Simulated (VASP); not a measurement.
# Energy of CuNi along an even scaling of the cell

System: CuNi (R-3m, 2 atoms in the cell).
Method: Kohn-Sham DFT of a periodic cell, PBE, VASP PAW PBE potentials, recommended, spin-polarised (VASP 6.6.1).

The 7 runs differ only in the geometry, by an even scaling of the cell at fixed fractional positions. The structure derives from a Materials Project entry.

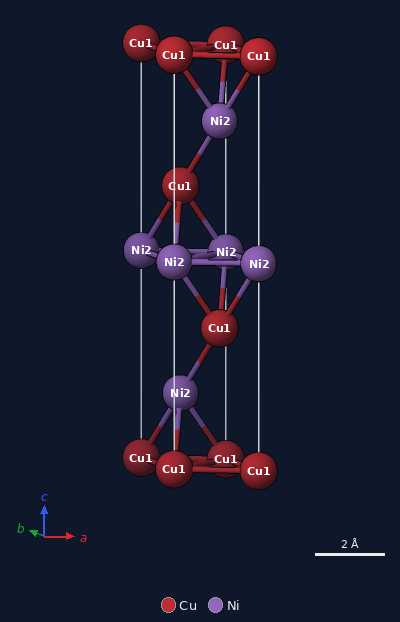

Figure 1. The structure of run 4 (ball-and-stick view of the cell 3 times as large as that of the calculation, set on its symmetry axes, seen slightly off an axis; atoms are numbered from 1 in the order of the input).

## INCAR of run 4
```
SYSTEM = CuNi
PREC     = Accurate       ! precision mode
ENCUT    = 520            ! plane-wave cutoff, eV
EDIFF    = 1E-7           ! SCF threshold, eV
ISMEAR   = -1             ! smearing method
SIGMA    = 0.05           ! smearing width, eV
LREAL    = .False.        ! projectors in reciprocal space
LASPH    = .True.         ! aspherical terms in the spheres
NELM     = 150            ! most SCF steps
ALGO     = Normal         ! electronic algorithm
ISIF     = 2              ! what is computed and relaxed
LWAVE    = .False.        ! write WAVECAR
LCHARG   = .True.         ! write CHGCAR
ISPIN    = 2              ! spin polarisation
MAGMOM   = 0.6 1          ! initial moments
LORBIT   = 11             ! projections on sites
LMAXMIX  = 4              ! l up to which the mixer works
GGA      = PE             ! functional
LELF     = .True.         ! ELF
LVHAR    = .True.       
NBANDS   = 22             ! bands
```

## KPOINTS of run 4
```
Automatic mesh
0
Gamma
  12 12 12
  0 0 0
```

## POSCAR of run 4
```
CuNi
1.0
    1.2389857026      0.7153287289      4.0715166638
   -1.2389857026      0.7153287289      4.0715166638
    0.0000000000     -1.4306574578      4.0715166638
Cu Ni
1 1
Direct
    0.0000000000      0.0000000000      0.0000000000
    0.5000000000      0.5000000000      0.5000000000
```

Command:
```bash
cat potpaw_PBE.64/Cu/POTCAR potpaw_PBE.64/Ni/POTCAR > POTCAR
mpirun -np 1 vasp_std > vasp.out
```

Lattice vectors (Å) and fractional positions of run 4:
```
   1.238986    0.715329    4.071517
  -1.238986    0.715329    4.071517
   0.000000   -1.430657    4.071517
Cu  0.000000  0.000000  0.000000
Ni  0.500000  0.500000  0.500000
```

Run 5 has the same physical settings and fractional positions; its lattice vectors (Å) are:
```
   1.247191    0.720066    4.098481
  -1.247191    0.720066    4.098481
   0.000000   -1.440132    4.098481
```

## Results, with one run withheld

| run | volume per atom (Å³) | free energy per atom, from the lowest run given (meV) | pressure (GPa) |
| --- | --- | --- | --- |
| 1 | 10.176 | 77.33 | 23.76 |
| 2 | 10.393 | 48.97 | 18.19 |
| 3 | 10.609 | 27.79 | 13.15 |
| 4 | 10.826 | 13.02 | 8.70 |
| 5 | 11.042 | ? | ? |
| 6 | 11.259 | 0.00 | 1.16 |
| 7 | 11.475 | 0.59 | −1.93 |

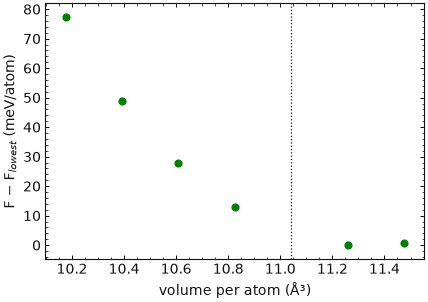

Figure 2. Free energy per atom of the runs given; the dotted line marks run 5.

Estimate the energy of run 5 from the others.

A cubic polynomial in V^(−2/3) (the Birch–Murnaghan form), fitted to the 6 runs given, misses them by at most 0.03 meV per atom. With x = V^(−2/3) − 0.20500 Å⁻², it reads F = 16.024 + 4806.8 x + 3.5921e+05 x² + 7.4432e+05 x³ (meV per atom). At run 5 it gives 3.97 meV per atom, and the run itself gives 3.96. The slope of the fit gives a pressure −dF/dV of 4.75 GPa there, and the run prints 4.71 GPa. The fit has its minimum at 11.336 Å³ per atom, where V d²F/dV² gives 170 GPa. Cell shape and fractional positions are held, so this is the stiffness under even scaling; the relaxed bulk modulus wasn't computed.

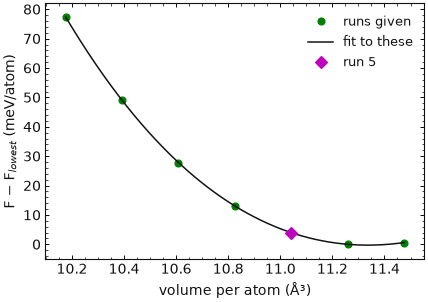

Figure 3. The fit and the withheld run.

## OSZICAR and lines of OUTCAR (run 5)
```
N       E                     dE             d eps       ncg     rms          rms(c)
DAV:   1     0.109703277095E+03    0.10970E+03   -0.93717E+03 19206   0.153E+03
DAV:   2    -0.336293376556E+01   -0.11307E+03   -0.10434E+03 16992   0.251E+02
DAV:   3    -0.109240233431E+02   -0.75611E+01   -0.72853E+01 19180   0.722E+01
DAV:   4    -0.110216034253E+02   -0.97580E-01   -0.97504E-01 19168   0.787E+00
DAV:   5    -0.110245815017E+02   -0.29781E-02   -0.29779E-02 21258   0.139E+00    0.129E+01
DAV:   6    -0.100565278624E+02    0.96805E+00   -0.96588E+00 19872   0.104E+02    0.652E+00
DAV:   7    -0.930636766046E+01    0.75016E+00   -0.21646E+00 21824   0.548E+01    0.458E+00
DAV:   8    -0.919315795861E+01    0.11321E+00   -0.10296E+00 25262   0.286E+01    0.183E+00
DAV:   9    -0.917561868881E+01    0.17539E-01   -0.99678E-02 26270   0.851E+00    0.776E-01
DAV:  10    -0.917194941640E+01    0.36693E-02   -0.11080E-02 25984   0.363E+00    0.249E-01
DAV:  11    -0.917229884159E+01   -0.34943E-03   -0.96320E-04 27278   0.516E-01    0.131E-01
DAV:  12    -0.917250591737E+01   -0.20708E-03   -0.47184E-04 26464   0.425E-01    0.102E-01
DAV:  13    -0.917265750475E+01   -0.15159E-03   -0.49924E-04 25854   0.415E-01    0.319E-02
DAV:  14    -0.917267198263E+01   -0.14478E-04   -0.50387E-05 27572   0.117E-01    0.216E-02
DAV:  15    -0.917268152957E+01   -0.95469E-05   -0.36707E-05 26376   0.106E-01    0.772E-03
DAV:  16    -0.917268304987E+01   -0.15203E-05   -0.34922E-06 28556   0.290E-02    0.491E-03
DAV:  17    -0.917268355176E+01   -0.50190E-06   -0.31328E-06 23984   0.309E-02    0.154E-03
DAV:  18    -0.917268351010E+01    0.41668E-07   -0.13538E-07 12168   0.771E-03
   1 F= -.91726835E+01 E0= -.91668234E+01  d E =-.117202E-01  mag=     0.0001
[... from OUTCAR:]
  free energy    TOTEN  =        -9.17268351 eV
  energy without entropy =       -9.16096330  energy(sigma->0) =       -9.16682340
 E-fermi :   8.5713     XC(G=0): -13.1362     alpha+bet :-15.2896
  free  energy   TOTEN  =        -9.1726835101 eV
  energy  without entropy=       -9.1609632973  energy(sigma->0) =       -9.16682340
```

Wall-clock times with 2 atoms in the input: PBE equation of state (6 runs), 4.8 to 13 min each; PBE single point, 7 min. They ran on one MPI rank of Intel Xeon Platinum 8488C (Sapphire Rapids). Each time covers all that its run computed. The hosts were shared, so the times are rough.
